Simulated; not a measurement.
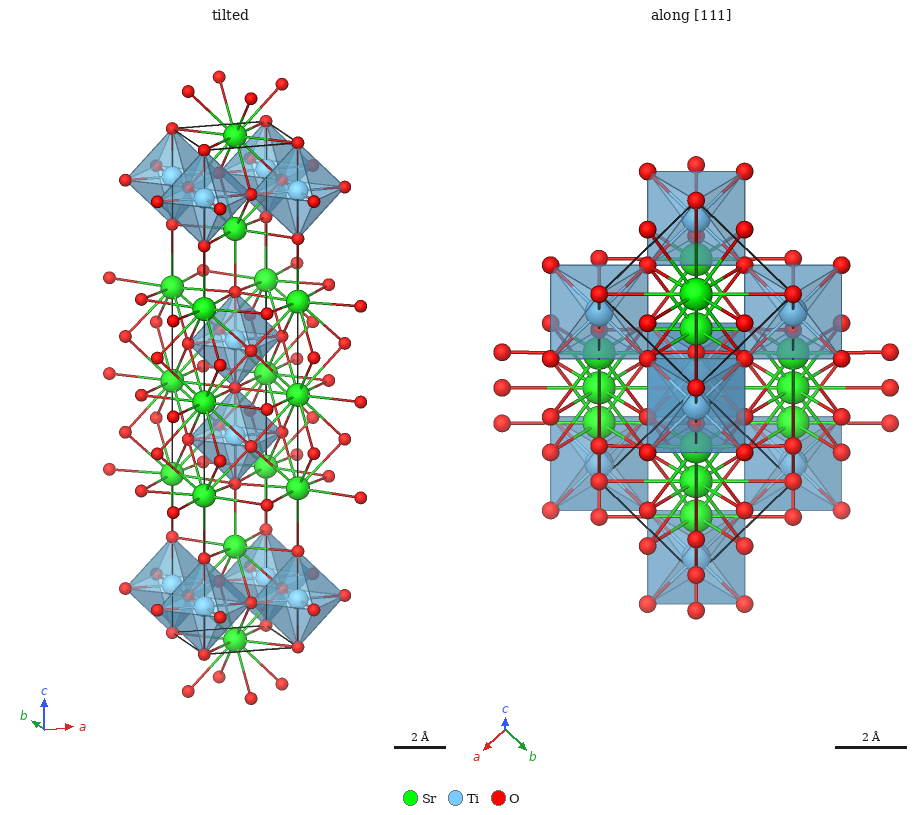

This polyhedral model is shown slightly off an axis and along [111]. The lines enclose the conventional unit cell; boundary atoms appear with their images. Some atoms of the next cells are drawn as well.

Describe the crystal.

- It has the composition Sr$_{3}$Ti$_{2}$O$_{7}$.
- Its lattice is body-centred tetragonal, its space group I4/mmm (No. 139).
- Counting shared atoms by their share gives 6 Sr, 4 Ti, 14 O, or 24 atoms.
- The polyhedra are TiO6 octahedra; they share corners.
- Ti is surrounded by six O in an octahedral arrangement at about 1.9 Å. Sr takes two kinds of site: 2b with twelve O in a cuboctahedral arrangement at about 2.7 Å; 4e with nine O at about 2.5 to 2.8 Å. O takes three kinds of site: 2a with four Sr and two Ti in a distorted octahedral arrangement (about 2.8 Å to Sr, 1.9 Å to Ti); 4e with five Sr and one Ti in a distorted octahedral arrangement (about 2.5 to 2.8 Å to Sr, 1.9 Å to Ti); 8g with four Sr and two Ti in a distorted octahedral arrangement (about 2.7 Å to Sr, 1.9 Å to Ti).
- With all bonds counted the structure is a three-dimensional framework. Leaving out the bonds to Sr, what remains is Ti2O7 layers parallel to (001).

It goes back to a structure as deposited in the Crystallography Open Database. Earlier steps of the study may have refined or changed the cell and positions. It was run through an electronic-structure code as a DFT input.

At this level of theory the cell isn't at rest (compressed, at 4 GPa and force components up to 1.1 eV/Å), so its distances can differ from those at equilibrium, the more so the softer the solid.

Time and hardware: the PBE single point behind this (12 atoms in its input) took 34 s of wall time on 4 threads of Intel Xeon Platinum 8259CL (Skylake/Cascade Lake), with a peak memory of 0.85 GiB. Launch command: `dft run input.yaml --threads 4 --pin off --max-ram 10240MiB --backend cpu --events-out ev --progress --plain --runs-dir out`. The host was shared, so the time is rough. The program was a development build.
